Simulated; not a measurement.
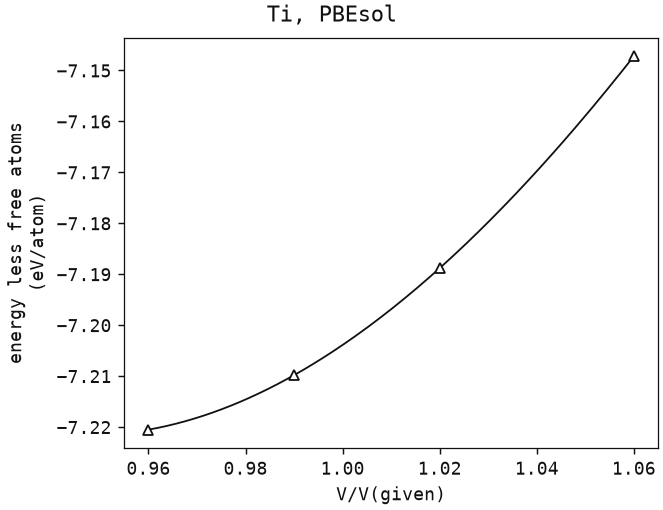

The picture above shows the energy less free atoms against V/V(given) for Ti, space group P6_3/mmc (No. 194).

Starting cell:
```xyz
2
Lattice="2.9500 0.0000 0.0000 -1.4750 2.5548 0.0000 0.0000 0.0000 4.6860" Properties=species:S:1:pos:R:3 pbc="T T T"
Ti    0.0000    1.7032    1.1715
Ti    1.4750    0.8516    3.5145
```

How it was computed, with an electronic-structure code: periodic Kohn-Sham DFT of a crystal at fixed atoms, scaled to the stated factor times the given cell; pressure positive in compression, energy less spherical unpolarised free atoms. Level: PBEsol.

| setting | value |
| --- | --- |
| method | all-electron LAPW |
| relativity | scalar |
| k mesh | 14×14×8 |
| occupations | Fermi–Dirac |
| smearing width | 0.05 eV |
| basis error target | 0.25 (meV/atom) |
| nucleus | Gaussian |

V(given) is 17.66 Å³/atom.

From this curve and the settings, what does the calculation give for the pressure at the same points?

The pressure falls from −1.557 GPa at V/V(given) 0.96 to −10.983 GPa at 1.06.

```json
{"V/V(given)": "0.96", "pressure (GPa)": "-1.557"}
{"V/V(given)": "0.99", "pressure (GPa)": "-4.878"}
{"V/V(given)": "1.02", "pressure (GPa)": "-7.752"}
{"V/V(given)": "1.06", "pressure (GPa)": "-10.983"}
```

Note: the volumes run don't bracket the minimum of the energy, so any equilibrium value is extrapolated; shape and atomic fractions are frozen while scaling, which makes layered, chain and framework solids too stiff.

Run times: 4 timed runs behind this (inputs of 2 atoms) took 12 to 16 s of wall time each, on one thread of Intel Xeon 6975P-C (Granite Rapids). Launch command: `dft run input.yaml --threads 1 --pin off --max-ram 3072MiB --backend cpu --events-out ev --progress --plain --runs-dir out`. The hosts were shared, and the program was a development build.
